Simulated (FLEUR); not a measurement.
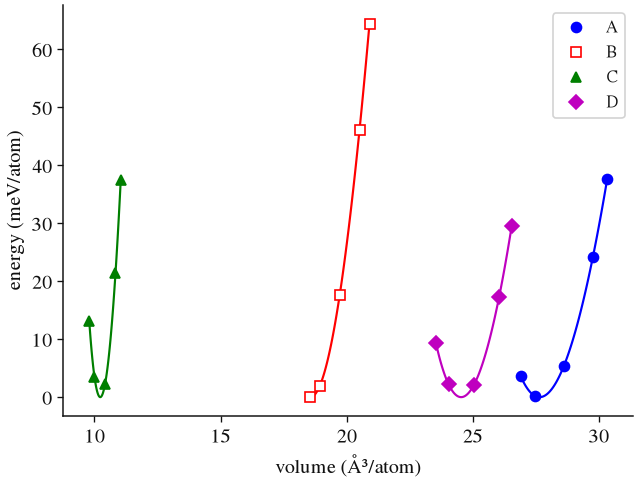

The picture above shows the energy against volume, with one curve for each compound, for AlN, GaSb, HgS and ZnS (all in space group F-43m (No. 216)). The labels are replaced by letters.

Computed with FLEUR MaX-R8.1 (later development tree): all-electron LAPW DFT, no spin polarisation; energies at scaled volumes of the given cell, shape and fractions fixed, counted from the fit's minimum, third-order Birch-Murnaghan fit. Level: LDA.

- occupations: Fermi–Dirac
- smearing width: 0.05 eV
- potentials: all electron

Which letter stands for which compound?

A: GaSb; B: ZnS; C: AlN; D: HgS.

Note: the fit and the printed pressures may not fully agree, or the minimum may lie near the end of the range (ZnS); spin-orbit coupling left out, heavy elements (HgS).
